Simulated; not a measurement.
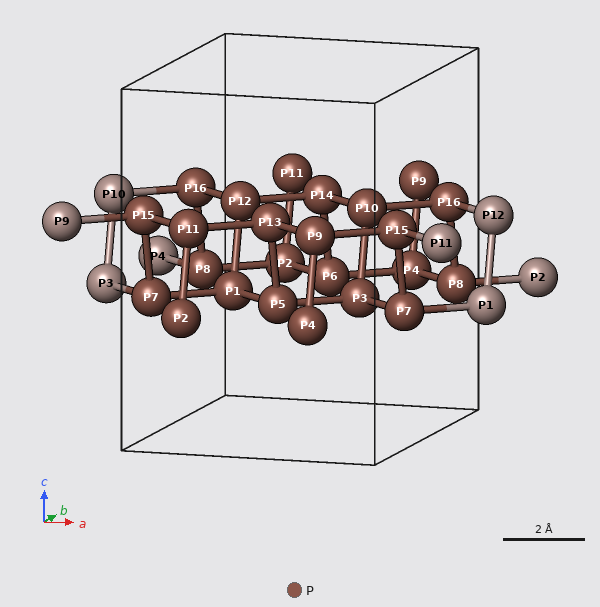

*The starting structure (ball-and-stick view of the cell of the calculation, with the vacuum cut short, seen slightly off an axis; neighbours outside the cell are drawn fainter; atoms are numbered from 1 in the order of the input). An atom can appear more than once, as a periodic image.*

P: geometry relaxation (part 1 of 2)

- system: P (slab, 16 atoms in the cell)
- method: DFT PBE+D3(BJ), scalar-relativistic, plane waves, PAW, no spin polarisation

The structure derives from an entry of the Crystallography Open Database. The input holds or restrains some coordinates. It belongs to a series of runs on one base structure; here: clean slab, lower planes held. Figures and captions count atoms from 1; the log counts them from 0 in places.

### Input file
```yaml
crystal:
  lattice:
    - [6.64504867, 0.0, 0.0]
    - [0.0, 8.3337232404, 0.0]
    - [0.0, 0.0, 18.1683550291]
  atoms:
    - { symbol: P, position: [0.25, 0.4640486038, 0.4403260497] }
    - { symbol: P, position: [0.25, 0.9640486038, 0.4403260497] }
    - { symbol: P, position: [0.75, 0.4640486038, 0.4403260497] }
    - { symbol: P, position: [0.75, 0.9640486038, 0.4403260497] }
    - { symbol: P, position: [0.5, 0.2859513962, 0.4403260497] }
    - { symbol: P, position: [0.5, 0.7859513962, 0.4403260497] }
    - { symbol: P, position: [0.0, 0.2859513962, 0.4403260497] }
    - { symbol: P, position: [0.0, 0.7859513962, 0.4403260497] }
    - { symbol: P, position: [0.75, 0.0359513962, 0.5596739503] }
    - { symbol: P, position: [0.75, 0.5359513962, 0.5596739503] }
    - { symbol: P, position: [0.25, 0.0359513962, 0.5596739503] }
    - { symbol: P, position: [0.25, 0.5359513962, 0.5596739503] }
    - { symbol: P, position: [0.5, 0.2140486038, 0.5596739503] }
    - { symbol: P, position: [0.5, 0.7140486038, 0.5596739503] }
    - { symbol: P, position: [0.0, 0.2140486038, 0.5596739503] }
    - { symbol: P, position: [0.0, 0.7140486038, 0.5596739503] }
basis:
  ecutwfc: 420
kpoints:
  mp_grid: { grid: [3, 3, 1] }
hamiltonian:
  xc: pbe
  dispersion: d3bj
scf:
  occupations: { method: gaussian, width: 0.1 }
output:
  forces: true
  eigenvalues: true
  write_density: true
  write_potential: true
  elf: true
  volumetric_format: npy
relax:
  adjacent_minimum: "off"
  f_tol: 0.03
  max_steps: 70
  constraints: [{ sites: [0, 1, 2, 3, 4, 5, 6, 7] }]
efield:
  axis: 3
  dipole_correction: true
  ramp_width: 0.04
```

Machine: 2 threads of Arm Neoverse V1, 24 GiB of memory available, shared host.

Launch command:
```bash
dft run input.yaml --threads 2 --pin off --max-ram 5120MiB --backend cpu --events-out ev --progress --plain --runs-dir out
```

### Output
```
Engine: dft, aarch64-unknown-linux-gnu
Pseudopotentials: kind: paw
Pseudopotential: P, paw, valence charge 5, recommended cutoff 420 eV (normal), P.paw
Functional definition: PBE
  parameter kappa = 0.804
  parameter beta = 0.06672455060314922
  exchange = pbe_x(kappa = kappa, mu = beta*pi^2/3)
  correlation = pbe_c(beta = beta)
Crystal: 16 atoms, lattice volume = 1006.127 Å³
Basis set: ecut = 420 eV, 19637 PW (Γ), exchange–correlation on 90×120×250 points (8 copies of the dense FFT grid, shifted against one another)
Bands: 56, of which v1, the nominal top of the filled ones, is band 40 counted from 1 (39 counted from 0)
Symmetry: 16 space group operations
k-points: 4 of 9
Non-local potential: P, projectors of the file, l = 0: 2, l = 1: 2, l = 2: 2
PAW form: soft (Blöchl's): semilocal exchange-correlation on the pseudo side does not see the compensation charge
PAW one-centre angular grid: P, 110 points (default); XC on 64 Gauss nodes
Initial density: superposition of atomic densities (neutral atoms: chi_scale 0, normalization atom), corrected by the library's trained network
Initial wavefunctions: pseudopotential atomic-orbital guess
Functional: x = pbe(κ = 0.804, μ = 0.2195149727645171), c = pbe(β = 0.06672455060314922)
SCF iter   1: F=—  HF=-12094.301610 eV  |F-HF|=—  |Δ(HF+E_count)|=         —  Δρ=1.70e-3  dr2=2.68e-2  ethr=1.77e-3  p=0.000 e·Å  D=1.05e-15 V/Å  ΔV_dip=-0.00 eV  dr2_dipole=1.33e-8  V_vac-E_F(+/−)=4.35/4.35 eV  ⟨swp⟩=13.0  Hψ=1450  notcnv=0
efield: sawtooth ramp at fractional position 0.9800 (placed from the atoms, in the widest stretch of the axis that holds none; the zero of the levels goes with the place), width 0.0400; the density the first Hamiltonian is built on has a dipole p = 0.000 e·Å; the dipole correction subtracts the counter field D = 1.05e-15 V/Å, which shifts the + side's vacuum level by -0.00 eV against the − side's; the planar-averaged density in the ramp window peaks in size at 5.3e-6 e/Å³
preconditioner: auto → LDOS  [insulator: Δε(μ)=0.233 eV  Ē_g=8.869 eV  σ=0.100 eV  W_gap=0.90  n_scr=88 (ndim 8)  ℏωp=10.5 eV  f_vac=0.643  D(μ)=0.91/eV (n_scr^D=2)  ε∞_Penn≈2.4  β→1.0]
SCF iter   2: F=—  HF=-12094.308146 eV  |F-HF|=—  |Δ(HF+E_count)|=   6.54e-3  Δρ=9.56e-4  dr2=1.74e-2  ethr=3.35e-5  p=0.000 e·Å  D=2.16e-5 V/Å  ΔV_dip=-0.00 eV  dr2_dipole=1.83e-7  V_vac-E_F(+/−)=4.40/4.40 eV  ⟨swp⟩=2.8  Hψ=534  notcnv=0  defer=3
SCF iter   3: F=—  HF=-12094.301236 eV  |F-HF|=—  |Δ(HF+E_count)|=   6.91e-3  Δρ=1.39e-4  dr2=1.43e-4  ethr=2.17e-5  p=-0.000 e·Å  D=-1.67e-5 V/Å  ΔV_dip=0.00 eV  dr2_dipole=7.33e-8  V_vac-E_F(+/−)=4.39/4.38 eV  ⟨swp⟩=2.0  Hψ=333  notcnv=0  defer=3
iter 4 did not close the SCF: its close was put off for the readings that it lacked (scf_convergence_deferred on its scf_iter line)
SCF iter   4: F=-12094.301292 eV  HF=-12094.301301 eV  |F-HF|=9.19e-6  |Δ(HF+E_count)|=   6.48e-5  Δρ=2.32e-5  dr2=1.43e-5  ethr=1.79e-7  p=0.000 e·Å  D=2.76e-5 V/Å  ΔV_dip=-0.00 eV  dr2_dipole=2.30e-7  V_vac-E_F(+/−)=4.39/4.39 eV  ⟨swp⟩=2.5  Hψ=356  notcnv=0  defer=3
iter 5 did not close the SCF: its close was put off for the readings that it lacked (scf_convergence_deferred on its scf_iter line)
SCF iter   5: F=-12094.301297 eV  HF=-12094.301301 eV  |F-HF|=3.76e-6  |Δ(HF+E_count)|=   4.06e-7  Δρ=1.27e-5  dr2=4.83e-6  ethr=1.79e-8  p=-0.000 e·Å  D=-2.34e-5 V/Å  ΔV_dip=0.00 eV  dr2_dipole=1.61e-7  V_vac-E_F(+/−)=4.39/4.39 eV  ⟨swp⟩=3.0  Hψ=390  notcnv=0  defer=3
SCF iter   6: F=-12094.301300 eV  HF=-12094.301300 eV  |F-HF|=2.66e-7  |Δ(HF+E_count)|=   6.46e-7  Δρ=4.00e-6  dr2=4.40e-7  ethr=6.04e-9  p=-0.000 e·Å  D=-1.72e-7 V/Å  ΔV_dip=0.00 eV  dr2_dipole=5.03e-11  V_vac-E_F(+/−)=4.39/4.39 eV  ⟨swp⟩=19.2  Hψ=2338  notcnv=0
SCF 1 converged in 6 iterations: F = -12094.301300 eV  dr2 = 4.40e-7
  greatest PAW one-centre occupation: 0.811 electrons in one spin orbital (limit 2), on the P atom at site 7 (counted from 0), in its partial waves of l = 0
relax step   1: F+E_penalty+E_count = -12094.30129973 eV  Δ(F+E_penalty+E_count) = +0.000e0 eV  max|allowed force component| = 1.355e-1 eV/Å  Δτ_max = 0.0000 Å  (6 SCF iters, dr2 threshold 2.25e-5 eV, accepted)
Initial density: handed on by an earlier stage of this run
Initial wavefunctions: those handed on with the density
iter 1 solved again at ethr=1.05e-6 eV; its pass at ethr=3.10e-3 eV (dr2=8.36e-4 eV) is discarded
SCF iter   1: F=—  HF=-12094.310319 eV  |F-HF|=—  |Δ(HF+E_count)|=         —  Δρ=3.79e-4  dr2=1.04e-3  ethr=1.05e-6  p=-0.000 e·Å  D=-1.67e-7 V/Å  ΔV_dip=0.00 eV  dr2_dipole=5.92e-6  V_vac-E_F(+/−)=4.38/4.38 eV  ⟨swp⟩=3.2  Hψ=842  notcnv=0  defer=36
efield: sawtooth ramp at fractional position 0.9800 (handed on by an earlier solve), width 0.0400; the density the first Hamiltonian is built on has a dipole p = -0.000 e·Å; the dipole correction subtracts the counter field D = -1.67e-7 V/Å, which shifts the + side's vacuum level by +0.00 eV against the − side's; the planar-averaged density in the ramp window peaks in size at 1.3e-7 e/Å³
preconditioner: auto → Resta (q_TF=auto, 1.789 Å⁻¹)  ε∞=2.4  [insulator: Δε(μ)=0.272 eV  Ē_g=8.894 eV  σ=0.100 eV  W_gap=0.94  n_scr=88 (ndim 8)  ℏωp=10.5 eV  f_vac=0.641  D(μ)=0.56/eV (n_scr^D=0)  ε∞_Penn≈2.4  vacuum switching on, ρ_ref=5.7e-3 e/Å³]
SCF iter   2: F=—  HF=-12094.310096 eV  |F-HF|=—  |Δ(HF+E_count)|=   2.22e-4  Δρ=1.83e-4  dr2=2.04e-4  ethr=1.05e-6  p=0.002 e·Å  D=2.82e-4 V/Å  ΔV_dip=-0.01 eV  dr2_dipole=6.69e-6  V_vac-E_F(+/−)=4.38/4.38 eV  ⟨swp⟩=2.8  Hψ=358  notcnv=0  defer=36
SCF iter   3: F=—  HF=-12094.310107 eV  |F-HF|=—  |Δ(HF+E_count)|=   1.09e-5  Δρ=6.85e-5  dr2=2.54e-4  ethr=2.55e-7  p=-0.003 e·Å  D=-4.57e-4 V/Å  ΔV_dip=0.01 eV  dr2_dipole=6.20e-5  V_vac-E_F(+/−)=4.38/4.38 eV  ⟨swp⟩=2.5  Hψ=342  notcnv=0  defer=36
SCF iter   4: F=—  HF=-12094.310077 eV  |F-HF|=—  |Δ(HF+E_count)|=   3.02e-5  Δρ=2.24e-5  dr2=1.60e-5  ethr=2.55e-7  p=0.001 e·Å  D=1.15e-4 V/Å  ΔV_dip=-0.00 eV  dr2_dipole=4.98e-6  V_vac-E_F(+/−)=4.38/4.38 eV  ⟨swp⟩=2.0  Hψ=262  notcnv=0  defer=36
SCF iter   5: F=-12094.310075 eV  HF=-12094.310075 eV  |F-HF|=2.81e-7  |Δ(HF+E_count)|=   1.54e-6  Δρ=7.22e-6  dr2=6.09e-7  ethr=1.43e-9  p=-0.000 e·Å  D=-4.09e-5 V/Å  ΔV_dip=0.00 eV  dr2_dipole=1.21e-7  V_vac-E_F(+/−)=4.38/4.38 eV  ⟨swp⟩=20.5  Hψ=2442  notcnv=0
SCF 2 converged in 5 iterations: F = -12094.310075 eV  dr2 = 6.09e-7
relax step   2: F+E_penalty+E_count = -12094.31007515 eV  Δ(F+E_penalty+E_count) = -8.775e-3 eV  max|allowed force component| = 6.039e-2 eV/Å  Δτ_max = 0.0104 Å  (5 SCF iters, dr2 threshold 1.15e-6 eV, accepted)
SCF iter   1: F=—  HF=-12094.312252 eV  |F-HF|=—  |Δ(HF+E_count)|=         —  Δρ=2.92e-4  dr2=6.16e-4  ethr=7.26e-6  p=-0.000 e·Å  D=-4.09e-5 V/Å  ΔV_dip=0.00 eV  dr2_dipole=5.99e-6  V_vac-E_F(+/−)=4.37/4.37 eV  ⟨swp⟩=3.0  Hψ=567  notcnv=0  defer=31
efield: sawtooth ramp at fractional position 0.9800 (handed on by an earlier solve), width 0.0400; the density the first Hamiltonian is built on has a dipole p = -0.000 e·Å; the dipole correction subtracts the counter field D = -4.09e-5 V/Å, which shifts the + side's vacuum level by +0.00 eV against the − side's; the planar-averaged density in the ramp window peaks in size at 1.3e-7 e/Å³
preconditioner: auto → Resta (q_TF=auto, 1.789 Å⁻¹)  ε∞=2.4  [insulator: Δε(μ)=0.310 eV  Ē_g=8.907 eV  σ=0.100 eV  W_gap=0.97  n_scr=88 (ndim 8)  ℏωp=10.5 eV  f_vac=0.641  D(μ)=0.32/eV (n_scr^D=0)  ε∞_Penn≈2.4  vacuum switching on, ρ_ref=5.8e-3 e/Å³]
SCF iter   2: F=—  HF=-12094.312155 eV  |F-HF|=—  |Δ(HF+E_count)|=   9.67e-5  Δρ=1.40e-4  dr2=1.33e-4  ethr=7.71e-7  p=0.001 e·Å  D=2.50e-4 V/Å  ΔV_dip=-0.00 eV  dr2_dipole=8.94e-6  V_vac-E_F(+/−)=4.37/4.37 eV  ⟨swp⟩=2.2  Hψ=394  notcnv=0  defer=31
SCF iter   3: F=—  HF=-12094.312162 eV  |F-HF|=—  |Δ(HF+E_count)|=   6.55e-6  Δρ=6.46e-5  dr2=2.03e-4  ethr=1.66e-7  p=-0.003 e·Å  D=-4.53e-4 V/Å  ΔV_dip=0.01 eV  dr2_dipole=4.96e-5  V_vac-E_F(+/−)=4.38/4.37 eV  ⟨swp⟩=2.2  Hψ=290  notcnv=0  defer=31
SCF iter   4: F=—  HF=-12094.312136 eV  |F-HF|=—  |Δ(HF+E_count)|=   2.61e-5  Δρ=1.77e-5  dr2=8.51e-6  ethr=1.66e-7  p=0.000 e·Å  D=2.34e-5 V/Å  ΔV_dip=-0.00 eV  dr2_dipole=2.57e-6  V_vac-E_F(+/−)=4.37/4.37 eV  ⟨swp⟩=2.0  Hψ=262  notcnv=0  defer=31
SCF iter   5: F=—  HF=-12094.311912 eV  |F-HF|=—  |Δ(HF+E_count)|=   2.24e-4  Δρ=5.69e-6  dr2=3.01e-7  ethr=1.06e-8  p=-0.001 e·Å  D=-9.55e-5 V/Å  ΔV_dip=0.00 eV  dr2_dipole=2.78e-8  V_vac-E_F(+/−)=4.37/4.37 eV  ⟨swp⟩=2.5  Hψ=320  notcnv=0  defer=31
SCF iter   6: F=-12094.311912 eV  HF=-12094.311912 eV  |F-HF|=3.88e-9  |Δ(HF+E_count)|=   3.61e-8  Δρ=7.40e-7  dr2=9.65e-9  ethr=1.25e-10  p=-0.001 e·Å  D=-1.28e-4 V/Å  ΔV_dip=0.00 eV  dr2_dipole=2.24e-9  V_vac-E_F(+/−)=4.37/4.37 eV  ⟨swp⟩=19.5  Hψ=2115  notcnv=0
SCF 3 converged in 6 iterations: F = -12094.311912 eV  dr2 = 9.65e-9
relax step   3: F+E_penalty+E_count = -12094.31191230 eV  Δ(F+E_penalty+E_count) = -1.837e-3 eV  max|allowed force component| = 3.187e-3 eV/Å  Δτ_max = 0.0078 Å  (6 SCF iters, accepted)
```

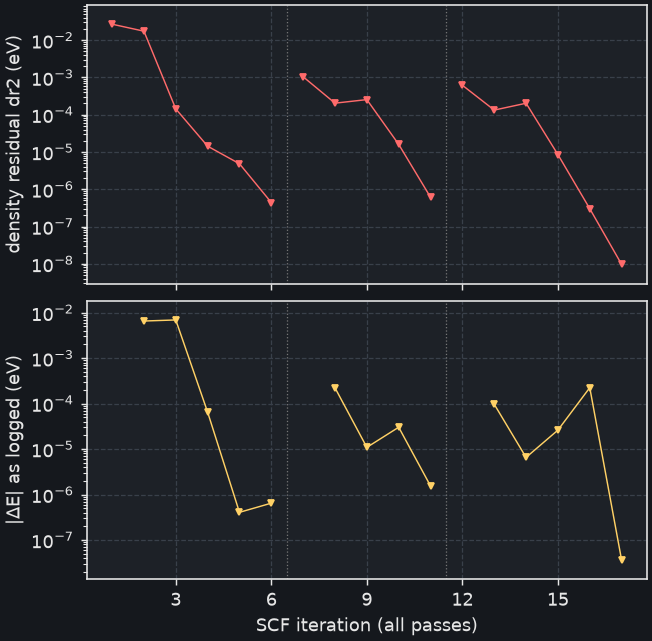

*Convergence of the self-consistent field: density residual dr2 and size of the energy change against the SCF iteration. The dotted lines part the SCF passes of the relaxation: geometry steps, rejected trials and re-solves on a re-selected basis.*

The passes take 6, 5 and 6 iterations.

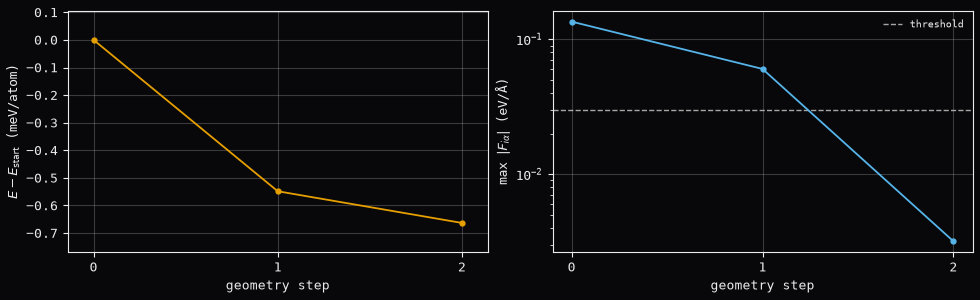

*Progress of the restrained relaxation, step by step (the first geometry is step 0 here and step 1 in the log).*

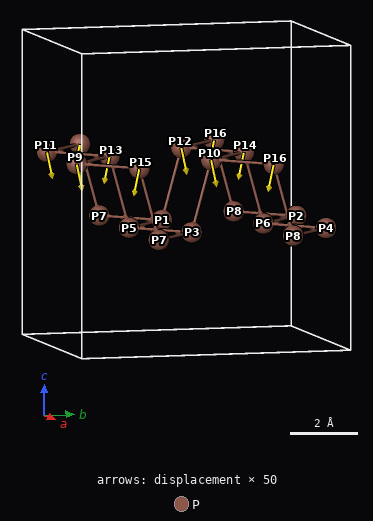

*The starting structure with the displacements as yellow arrows, magnified 50 times (ball-and-stick view of the cell of the calculation, with the vacuum cut short, seen slightly off an axis).*

The largest moves, 0.018 Å, are those of 8 atoms (P9, P10, P11, P12 and others). The lattice vectors keep their values. Among the contacts that change: P1–P12 2.250 → 2.234 Å, P10–P14 2.228 → 2.223 Å. After 2 geometry steps the energy has fallen by 0.7 meV per atom. The largest force component left free by the constraints goes from 0.14 to 0.0032 eV/Å. (Atoms are counted from 1 in the order of the input.)

```
SCF converged after 6 iterations
Free energy (F): -12094.311912 eV
Harris-Foulkes:  -12094.311912 eV  (|F-HF|=3.88e-9)
Internal energy: -12094.310271 eV  (E = F + TS)
E sigma→0 (E₀):  -12094.311092 eV
Entropy (-TS):   -0.001641 eV (-0.103 meV/atom)
Fermi energy:    -0.774159 eV
Dipole field:    D = -0.000157 V/Å  (p = -0.000871 e·Å, saw-weighted, corrected)
Work function:   Φ+ = 4.3748 eV   Φ− = 4.3720 eV
Levels:          The Fermi level and band energies are counted from a zero that moves with the ramp; work functions are not
--- Per-component energies (eV) ---
  E_band       = -593.729778
  E_kinetic    = 1126.161544
  E_local      = -19566.283661  (includes V_loc(G=0)·N_el)
  E_nonlocal   = 543.480968
  E_hartree    = 9196.683620
  E_xc         = -982.210088
  E_vxc        = -969.828857  (∫ρ·V_xc dr)
  E_paw        = -9109.507618  (= ΣΔE_a)
  E_vpaw       = -120.632358  (= ΣTr[D̂ρ^β])
  E_aug_tail   = 0.000050  (compensation charges beyond the density's cutoff)
  E_efield     = 0.000000  (sawtooth field / dipole correction)
  E_vefield    = -0.000111  (∫n·V_field dr)
  E_ewald      = 6701.561234
  E_disp       = -4.196320  (pairwise vdW)
  E_smearing   = -0.001641  (= −TS)
  E_closure    = -0.000000  (closes the sum)
  Σ components = -12094.311912   (vs F -12094.311912, Δ=0.00e0)
```
